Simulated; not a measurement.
# Geometry relaxation of Hf8HO17 (part 3 of 5)

The same run, continued: Hf8HO17 (slab, 26 atoms in the cell); DFT PBE+D3(BJ), scalar-relativistic, plane waves, PAW, spin-polarised; cutoff 420 eV, 3×3×1 k-mesh, Gaussian smearing of 0.05 eV, collinear spins. The structure derives from an entry of the Crystallography Open Database. The input holds or restrains some coordinates. It belongs to a series of runs on one base structure; here: 1 OH a cell, anchor, over a hollow O-Hf-Hf site.

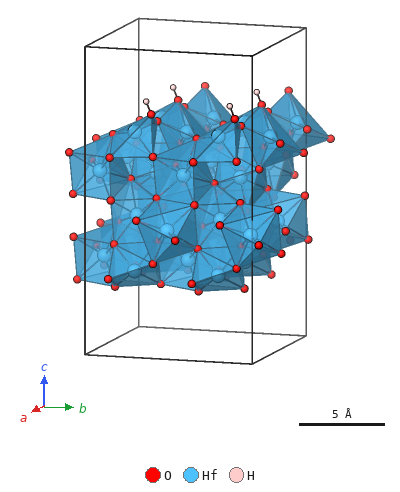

**Figure 1.** The geometry at step 8 of the log (polyhedral view of the 2 × 2 repeat of the cell, with the vacuum cut short, seen slightly off an axis; polyhedra are completed across the faces of the cell).

**Log, continued**
```
SCF iter   1: F=—  HF=-135469.368552 eV  |F-HF|=—  |Δ(HF+E_count)|=         —  Δρ=6.10e-3 (↑4.57e-3 ↓6.10e-3)  dr2=4.75e-1  dr2_m=1.11e-1  M=1.963 μB ∫|m|=2.213 μB  β_m=1.00  ethr=1.51e-4  p=0.468 e·Å  D=1.11e-1 V/Å  ΔV_dip=-3.17 eV  dr2_dipole=9.39e-2  V_vac-E_F(+/−)=4.55/7.73 eV  ⟨swp⟩=1.8  Hψ=7114  notcnv=0  defer=267
efield: sawtooth ramp at fractional position 0.9739 (handed on by an earlier solve), width 0.0400; the density the first Hamiltonian is built on has a dipole p = 0.468 e·Å; the dipole correction subtracts the counter field D = 1.11e-1 V/Å, which shifts the + side's vacuum level by -3.17 eV against the − side's; the planar-averaged density in the ramp window peaks in size at 1.5e-6 e/Å³
preconditioner: auto → LDOS  [metal: Δε(μ)=0.030 eV  Ē_g=17.281 eV  σ=0.050 eV  W_gap=0.33  n_scr=156 (ndim 8)  ℏωp=23.1 eV  f_vac=0.579  D(μ)=9.31/eV (n_scr^D=40)]
spin=Collinear: LDOS preconditioning applied to the charge; magnetization (m = ρ↑ − ρ↓) channel mixes plain (no charge-response kernel on spin).
SCF iter   2: F=—  HF=-135469.370173 eV  |F-HF|=—  |Δ(HF+E_count)|=   1.62e-3  Δρ=2.46e-3 (↑2.33e-3 ↓2.46e-3)  dr2=2.17e-1  dr2_m=2.67e-3  M=1.958 μB ∫|m|=2.152 μB  β_m=0.38  ethr=1.51e-4  p=0.505 e·Å  D=1.20e-1 V/Å  ΔV_dip=-3.43 eV  dr2_dipole=7.67e-2  V_vac-E_F(+/−)=4.30/7.73 eV  ⟨swp⟩=2.1  Hψ=3091  notcnv=0  defer=267
density mixer auto → msr1: a metal under ldos (density of states about μ 0.27 of a free-electron gas's, 156 screened modes)
SCF iter   3: F=—  HF=-135469.329228 eV  |F-HF|=—  |Δ(HF+E_count)|=   4.09e-2  Δρ=1.49e-3 (↑1.44e-3 ↓1.49e-3)  dr2=5.83e-2  dr2_m=7.09e-3  M=2.000 μB ∫|m|=2.179 μB  β_m=0.66  ethr=6.99e-5  p=0.549 e·Å  D=1.30e-1 V/Å  ΔV_dip=-3.73 eV  dr2_dipole=2.72e-2  V_vac-E_F(+/−)=4.01/7.74 eV  ⟨swp⟩=2.5  Hψ=3220  notcnv=0  defer=268
SCF iter   4: F=—  HF=-135469.335457 eV  |F-HF|=—  |Δ(HF+E_count)|=         —  Δρ=7.12e-4 (↑6.45e-4 ↓7.12e-4)  dr2=1.41e-2  dr2_m=6.86e-4  M=2.096 μB ∫|m|=2.266 μB  β_m=0.66  ethr=1.88e-5  p=0.581 e·Å  D=1.38e-1 V/Å  ΔV_dip=-3.95 eV  dr2_dipole=2.75e-4  V_vac-E_F(+/−)=3.82/7.77 eV  ⟨swp⟩=2.1  Hψ=3273  notcnv=0  defer=266
Mixer restart at iter 4: flushing history
SCF iter   5: F=—  HF=-135469.337412 eV  |F-HF|=—  |Δ(HF+E_count)|=   1.95e-3  Δρ=7.71e-4 (↑7.18e-4 ↓7.71e-4)  dr2=2.15e-2  dr2_m=3.40e-4  M=2.114 μB ∫|m|=2.286 μB  β_m=0.49  ethr=4.54e-6  p=0.586 e·Å  D=1.39e-1 V/Å  ΔV_dip=-3.98 eV  dr2_dipole=2.89e-3  V_vac-E_F(+/−)=3.79/7.77 eV  ⟨swp⟩=2.3  Hψ=3290  notcnv=0  defer=269
SCF iter   6: F=—  HF=-135469.334241 eV  |F-HF|=—  |Δ(HF+E_count)|=   3.17e-3  Δρ=3.38e-4 (↑2.07e-4 ↓3.38e-4)  dr2=6.53e-3  dr2_m=2.93e-4  M=2.115 μB ∫|m|=2.287 μB  β_m=0.75  ethr=4.54e-6  p=0.585 e·Å  D=1.39e-1 V/Å  ΔV_dip=-3.97 eV  dr2_dipole=2.56e-3  V_vac-E_F(+/−)=3.79/7.77 eV  ⟨swp⟩=2.0  Hψ=3056  notcnv=0  defer=265
SCF iter   7: F=—  HF=-135469.334423 eV  |F-HF|=—  |Δ(HF+E_count)|=   1.82e-4  Δρ=2.15e-4 (↑1.40e-4 ↓2.15e-4)  dr2=5.29e-3  dr2_m=9.43e-5  M=2.115 μB ∫|m|=2.289 μB  β_m=0.88  ethr=2.10e-6  p=0.585 e·Å  D=1.39e-1 V/Å  ΔV_dip=-3.97 eV  dr2_dipole=2.42e-3  V_vac-E_F(+/−)=3.79/7.76 eV  ⟨swp⟩=1.8  Hψ=2019  notcnv=0  defer=265
SCF iter   8: F=—  HF=-135469.335136 eV  |F-HF|=—  |Δ(HF+E_count)|=   7.13e-4  Δρ=3.09e-4 (↑3.09e-4 ↓3.07e-4)  dr2=2.79e-3  dr2_m=2.17e-5  M=2.087 μB ∫|m|=2.267 μB  β_m=0.61  ethr=1.70e-6  p=0.583 e·Å  D=1.38e-1 V/Å  ΔV_dip=-3.96 eV  dr2_dipole=2.46e-6  V_vac-E_F(+/−)=3.79/7.75 eV  ⟨swp⟩=2.1  Hψ=2725  notcnv=0  defer=266
SCF iter   9: F=—  HF=-135469.334558 eV  |F-HF|=—  |Δ(HF+E_count)|=   5.79e-4  Δρ=6.87e-5 (↑6.31e-5 ↓6.87e-5)  dr2=1.59e-4  dr2_m=3.67e-6  M=2.088 μB ∫|m|=2.267 μB  β_m=0.58  ethr=8.99e-7  p=0.583 e·Å  D=1.38e-1 V/Å  ΔV_dip=-3.96 eV  dr2_dipole=1.04e-5  V_vac-E_F(+/−)=3.79/7.75 eV  ⟨swp⟩=2.0  Hψ=3065  notcnv=0  defer=265
SCF iter  10: F=-135469.334570 eV  HF=-135469.334575 eV  |F-HF|=5.51e-6  |Δ(HF+E_count)|=   1.79e-5  Δρ=3.49e-5 (↑2.93e-5 ↓3.49e-5)  dr2=3.04e-5  dr2_m=2.12e-6  M=2.085 μB ∫|m|=2.264 μB  ethr=3.22e-8  p=0.583 e·Å  D=1.38e-1 V/Å  ΔV_dip=-3.96 eV  dr2_dipole=3.65e-7  V_vac-E_F(+/−)=3.79/7.75 eV  ⟨swp⟩=22.3  Hψ=22496  notcnv=0
SCF 2 converged in 10 iterations: F = -135469.334570 eV  dr2 = 3.04e-5
[... from here on the iterations of each SCF are left out, up to the last one ...]
relax step   2: F+E_penalty+E_count = -135469.33456991 eV  Δ(F+E_penalty+E_count) = -1.166e0 eV  max|allowed force component| = 2.010e0 eV/Å  Δτ_max = 0.1948 Å  (10 SCF iters, dr2 threshold 1.00e-4 eV, accepted)
[... from here on the SCF iterations and repeated set-up lines of each step are left out, up to the last step ...]
SCF 3 converged in 10 iterations: F = -135470.087620 eV  dr2 = 4.04e-5
relax step   3: F+E_penalty+E_count = -135470.08762028 eV  Δ(F+E_penalty+E_count) = -7.531e-1 eV  max|allowed force component| = 2.056e0 eV/Å  Δτ_max = 0.1952 Å  (10 SCF iters, dr2 threshold 1.00e-4 eV, accepted)
SCF 4 converged in 10 iterations: F = -135470.692097 eV  dr2 = 1.50e-5
relax step   4: F+E_penalty+E_count = -135470.69209714 eV  Δ(F+E_penalty+E_count) = -6.045e-1 eV  max|allowed force component| = 2.822e0 eV/Å  Δτ_max = 0.1957 Å  (10 SCF iters, dr2 threshold 1.00e-4 eV, accepted)
SCF 5 converged in 9 iterations: F = -135471.111749 eV  dr2 = 3.34e-5
relax step   5: F+E_penalty+E_count = -135471.11174890 eV  Δ(F+E_penalty+E_count) = -4.197e-1 eV  max|allowed force component| = 2.632e0 eV/Å  Δτ_max = 0.1950 Å  (9 SCF iters, dr2 threshold 1.00e-4 eV, accepted)
SCF 6 converged in 9 iterations: F = -135471.342301 eV  dr2 = 6.15e-5
relax step   6: F+E_penalty+E_count = -135471.34230094 eV  Δ(F+E_penalty+E_count) = -2.306e-1 eV  max|allowed force component| = 1.529e0 eV/Å  Δτ_max = 0.2000 Å  (9 SCF iters, dr2 threshold 1.00e-4 eV, accepted)
SCF 7 converged in 8 iterations: F = -135471.485083 eV  dr2 = 1.50e-5
relax step   7: F+E_penalty+E_count = -135471.48508332 eV  Δ(F+E_penalty+E_count) = -1.428e-1 eV  max|allowed force component| = 7.337e-1 eV/Å  Δτ_max = 0.1968 Å  (8 SCF iters, dr2 threshold 1.00e-4 eV, accepted)
SCF 8 converged in 8 iterations: F = -135471.579305 eV  dr2 = 1.25e-5
relax step   8: F+E_penalty+E_count = -135471.57930516 eV  Δ(F+E_penalty+E_count) = -9.422e-2 eV  max|allowed force component| = 6.022e-1 eV/Å  Δτ_max = 0.1931 Å  (8 SCF iters, dr2 threshold 1.00e-4 eV, accepted)
SCF 9 converged in 8 iterations: F = -135471.615172 eV  dr2 = 5.83e-5
relax step   9: F+E_penalty+E_count = -135471.61517170 eV  Δ(F+E_penalty+E_count) = -3.587e-2 eV  max|allowed force component| = 7.793e-1 eV/Å  Δτ_max = 0.1949 Å  (8 SCF iters, dr2 threshold 8.35e-5 eV, accepted)
SCF 10 converged in 8 iterations: F = -135471.590461 eV  dr2 = 8.74e-6
relax step  10: F+E_penalty+E_count = -135471.59046050 eV  Δ(F+E_penalty+E_count) = +2.471e-2 eV  max|allowed force component| = 5.021e-1 eV/Å  Δτ_max = 0.2000 Å  (8 SCF iters, dr2 threshold 1.00e-4 eV, rejected (line search))
SCF 11 converged in 14 iterations: F = -135471.639433 eV  dr2 = 1.66e-8
relax step  11: F+E_penalty+E_count = -135471.63943275 eV  Δ(F+E_penalty+E_count) = -2.426e-2 eV  max|allowed force component| = 1.549e-1 eV/Å  Δτ_max = 0.0965 Å  (14 SCF iters, accepted)
SCF 12 converged in 10 iterations: F = -135471.640750 eV  dr2 = 2.43e-8
relax step  12: F+E_penalty+E_count = -135471.64075035 eV  Δ(F+E_penalty+E_count) = -1.318e-3 eV  max|allowed force component| = 1.690e-1 eV/Å  Δτ_max = 0.1000 Å  (10 SCF iters, accepted)
SCF 13 converged in 9 iterations: F = -135471.642741 eV  dr2 = 6.09e-7
relax step  13: F+E_penalty+E_count = -135471.64274115 eV  Δ(F+E_penalty+E_count) = -1.991e-3 eV  max|allowed force component| = 2.607e-2 eV/Å  Δτ_max = 0.0150 Å  (9 SCF iters, dr2 threshold 1.79e-6 eV, accepted)
iter 1 solved again at ethr=1.46e-10 eV; its pass at ethr=3.10e-3 eV (dr2=4.56e-7 eV) is discarded
SCF iter   1: F=—  HF=-135471.642741 eV  |F-HF|=—  |Δ(HF+E_count)|=         —  Δρ=4.79e-6 (↑4.18e-6 ↓4.79e-6)  dr2=4.56e-7  dr2_m=5.20e-8  M=2.154 μB ∫|m|=2.322 μB  β_m=1.00  ethr=1.46e-10  p=0.720 e·Å  D=1.71e-1 V/Å  ΔV_dip=-4.89 eV  dr2_dipole=3.34e-8  V_vac-E_F(+/−)=2.85/7.74 eV  ⟨swp⟩=1.0  Hψ=4420  notcnv=0
efield: sawtooth ramp at fractional position 0.9739 (handed on by an earlier solve), width 0.0400; the density the first Hamiltonian is built on has a dipole p = 0.720 e·Å; the dipole correction subtracts the counter field D = 1.71e-1 V/Å, which shifts the + side's vacuum level by -4.89 eV against the − side's; the planar-averaged density in the ramp window peaks in size at 7.4e-7 e/Å³
preconditioner: auto → LDOS  [metal: Δε(μ)=0.028 eV  Ē_g=17.273 eV  σ=0.050 eV  W_gap=0.29  n_scr=148 (ndim 8)  ℏωp=23.1 eV  f_vac=0.587  D(μ)=6.82/eV (n_scr^D=22)]
spin=Collinear: LDOS preconditioning applied to the charge; magnetization (m = ρ↑ − ρ↓) channel mixes plain (no charge-response kernel on spin).
SCF iter   2: F=—  HF=-135471.642742 eV  |F-HF|=—  |Δ(HF+E_count)|=   7.73e-8  Δρ=2.49e-6 (↑1.36e-6 ↓2.49e-6)  dr2=3.89e-7  dr2_m=8.83e-9  M=2.154 μB ∫|m|=2.322 μB  β_m=0.33  ethr=1.46e-10  p=0.720 e·Å  D=1.71e-1 V/Å  ΔV_dip=-4.89 eV  dr2_dipole=1.68e-7  V_vac-E_F(+/−)=2.85/7.74 eV  ⟨swp⟩=2.0  Hψ=3063  notcnv=0
density mixer auto → msr1: a metal under ldos (density of states about μ 0.26 of a free-electron gas's, 156 screened modes)
SCF iter   3: F=—  HF=-135471.642742 eV  |F-HF|=—  |Δ(HF+E_count)|=   8.06e-8  Δρ=2.79e-6 (↑1.20e-6 ↓2.79e-6)  dr2=4.82e-7  dr2_m=1.24e-8  M=2.154 μB ∫|m|=2.322 μB  β_m=0.62  ethr=1.25e-10  p=0.720 e·Å  D=1.71e-1 V/Å  ΔV_dip=-4.89 eV  dr2_dipole=2.21e-7  V_vac-E_F(+/−)=2.85/7.74 eV  ⟨swp⟩=1.0  Hψ=1880  notcnv=0
SCF iter   4: F=-135471.642742 eV  HF=-135471.642742 eV  |F-HF|=4.07e-10  |Δ(HF+E_count)|=   8.41e-8  Δρ=8.92e-7 (↑8.21e-7 ↓8.92e-7)  dr2=2.21e-8  dr2_m=6.38e-10  M=2.154 μB ∫|m|=2.322 μB  ethr=3.22e-11  p=0.720 e·Å  D=1.71e-1 V/Å  ΔV_dip=-4.89 eV  dr2_dipole=4.09e-10  V_vac-E_F(+/−)=2.85/7.74 eV  ⟨swp⟩=11.2  Hψ=14351  notcnv=0
SCF 14 converged in 4 iterations: F = -135471.642742 eV  dr2 = 2.21e-8
relax step  14: F+E_penalty+E_count = -135471.64274169 eV  Δ(F+E_penalty+E_count) = -5.422e-7 eV  max|allowed force component| = 2.617e-2 eV/Å  Δτ_max = 0.0000 Å  (4 SCF iters, accepted)
```

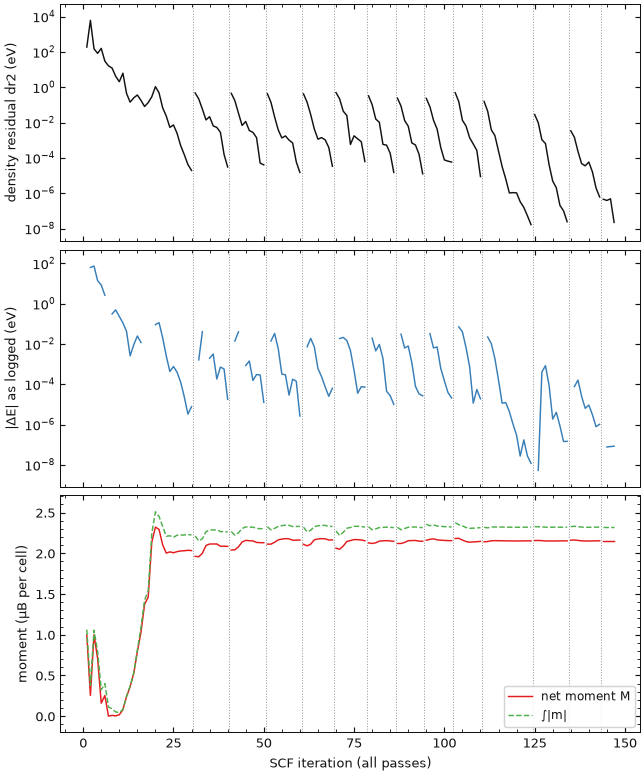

**Figure 2.** Convergence of the self-consistent field: density residual dr2, size of the energy change and magnetic moment against the SCF iteration. The dotted lines part the SCF passes of the relaxation: geometry steps, rejected trials and re-solves on a re-selected basis. The 14 passes take 4 to 30 iterations each, 147 in all. The net moment goes from 1.0 to 2.2 μB per cell, with excursions between 0.0 and 2.3 on the way.

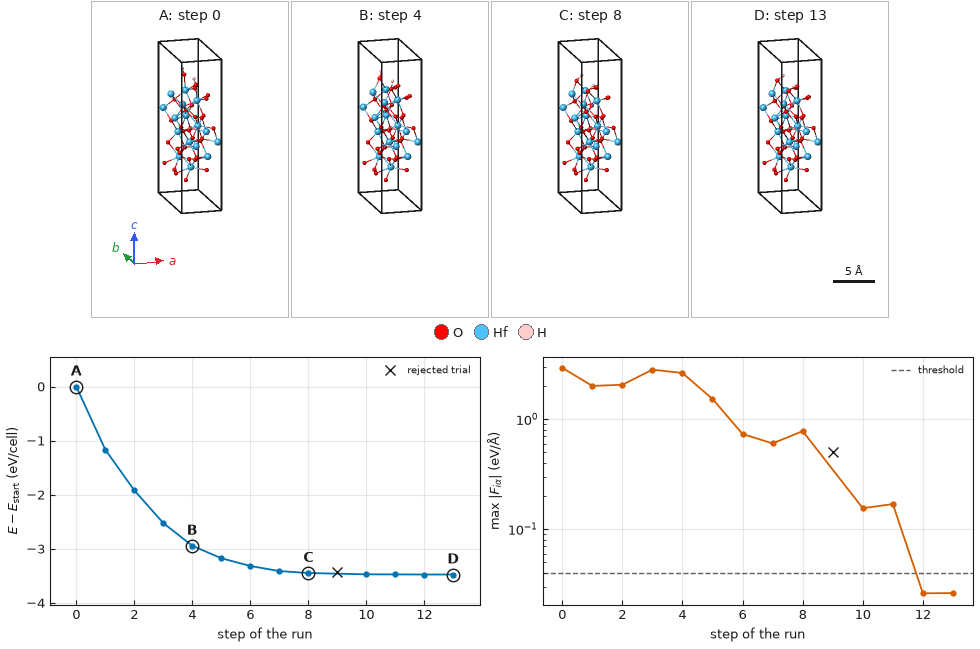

**Figure 3.** Frames of the restrained relaxation (ball-and-stick view of the 1 × 2 repeat of the cell, with the vacuum cut short (origin shifted), seen slightly off an axis) above the curves, on which the letters mark them (the first geometry is step 0 here and step 1 in the log).

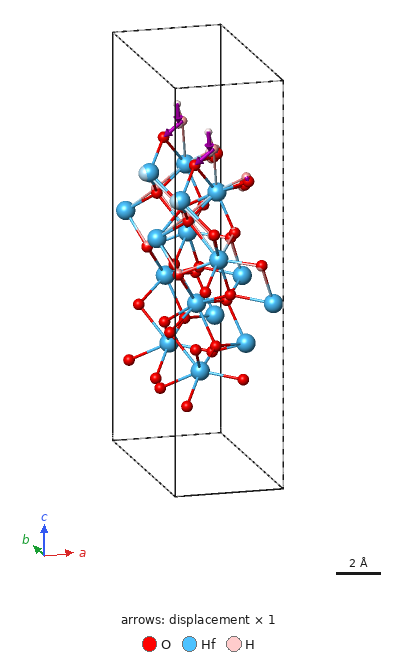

**Figure 4.** Start (faint) and end (solid) with the displacements as pink arrows, at true length (ball-and-stick view of the 1 × 2 repeat of the cell, with the vacuum cut short (origin shifted), seen slightly off an axis). The atom that moves furthest is O25 (1.17 Å). By element the largest moves are O 1.17 Å, H 1.02 Å, Hf 0.15 Å. The cell doesn't change. Among the contacts that change: Hf23–O25 3.099 → 2.170 Å, Hf22–O25 2.723 → 2.264 Å, Hf16–O20 2.469 → 2.269 Å, O21–Hf23 1.948 → 2.049 Å. New near contacts form: Hf23–O25 (3.10 → 2.17 Å). Among the angles that change: Hf22–O25–H26 165.0° → 104.9°, O24–Hf22–O25 49.5° → 74.6°, O19–Hf22–O25 130.4° → 109.3°. The energy falls by 3.474 eV per cell of the calculation in 13 geometry steps. Largest force component left free by the constraints: 2.9 eV/Å at the start, 0.026 eV/Å at the end. The line search rejected the trial step at point 9 (counted from 0) and went back. (Atoms are counted from 1 in the order of the input.)

```
WARN: The output density's exchange-correlation potential varies sharply where the density is thin. Do not read a vacuum level from v_tot or v_xc, or from such a field of the output density. On a cell that repeats whose density bears no net charge and no dipole along the vacuum's axis use v_es (v_loc + v_h of the components); under efield.dipole_correction with no amplitude use v_es + v_field, which holds any external_charges[].barrier, or the levels of the report's work_function block, which leave it out; under a non-zero efield.amplitude the vacuum is tilted and has no level; on a cell that repeats and bears such a dipole with no correction it is tilted too, and efield.dipole_correction with no amplitude gives each side of its ramp a level where efield: is served; in a cell that repeats whose density bears a net charge (total_charge, or a fill off its count) it is curved and has none; of a slab under crystal.periodic whose density bears no net charge use v_es, which has a level on each side, short of where the two are joined; of another it falls or rises all the way out and has none; of a slab beside external_charges read slab_vacuum_level instead, which it has where they leave it neutral. The grid or the basis barely resolves most such structure, and the values can differ between equally converged runs; as a rule a tighter scf.convergence.dr2_threshold does not remove it. Where the density itself ripples (under the LDA too) a higher basis.ecutwfc lessens it. The files hold the spikes' plane waves up to the density's cutoff. Files: v_tot_of_output_density and the like, and their columns of v_z.tsv (output.write_potential); v_xc_of_output_density and the like, and their columns of v_comp_z.tsv (output.write_potential_components). Measured: with its Gaussian average of σ = 0.25 Å subtracted twice, the exchange-correlation potential is over 0.1 eV at 1657 of the grid points where the equally averaged density (valence and model cores) is under 1e-3 e/Å³, and 0.633 eV at the most among them, at an averaged density of 5.6e-7 e/Å³. The input density's (outcome.potential() and, of a run that writes arrays, v_tot and v_xc) is over 0.1 eV, so measured, at 357 points of its own thin density, 0.495 eV at the most. See output.write_potential in the manual, Limitations
SCF converged after 4 iterations
Magnetization: 2.1536 μB (156.5768 up, 154.4232 down)
Absolute magnetization: 2.3293 μB (∫|ρ↑−ρ↓|, with the PAW one-centre terms)
Spin contamination: 0.0142 ħ² per cell (⟨S²⟩ above its minimum at these occupations)
Per-site moments (μB) at R_I (Å): [(0.8007771041674443, 0.9257205399125609), (0.45051286403036855, 0.8851308109658775), (0.2359947905660347, 0.8445830587699932), (-0.007576122620299476, 0.8445830578421826), (-0.012418167536686044, 0.8445830587699932), (0.008955271563072588, 0.8445830578421826), (0.003000225821277754, 0.8851308110286418), (0.0014144088776107035, 0.8851308109658784), (0.0018904161396265634, 0.8445830579632224), (-0.0005683699112730675, 0.844583058648953), (-0.0002669094609472191, 0.8445830579632224), (0.0007161054718713805, 0.844583058648953), (0.00033200824714272643, 0.8867612361848339), (0.00037358033778895933, 0.8694981630093764), (0.0011926313394652287, 0.8366689904511476), (0.0008520876194432818, 0.8405106400855095), (0.00105325273414256, 0.8366689904511476), (0.004327644353620049, 0.8416968857781032), (0.004641216117696784, 0.9017049003095173), (0.0037770497576620934, 0.8391278044528913), (0.0007226073730230707, 0.8336497986564844), (0.019823892702637402, 0.8209014786933959), (0.052464036532015854, 0.795968777532744), (-0.0007884536569451035, 0.795968777532744), (0.0035079301734384748, 0.4004394469022622), (0.0003382310460320484, 0.4004394469022622)]
```

Run time: the PBE+D3(BJ) relaxation behind this (26 atoms in its input) took 9 min of wall time on 8 threads of Intel Xeon Platinum 8259CL (Skylake/Cascade Lake), with a peak memory of 5.4 GiB. The command was `dft run input.yaml --threads 8 --pin off --max-ram 20480MiB --backend cpu --events-out ev --progress --plain --runs-dir out`. The host was shared with other jobs. The program was a development build.
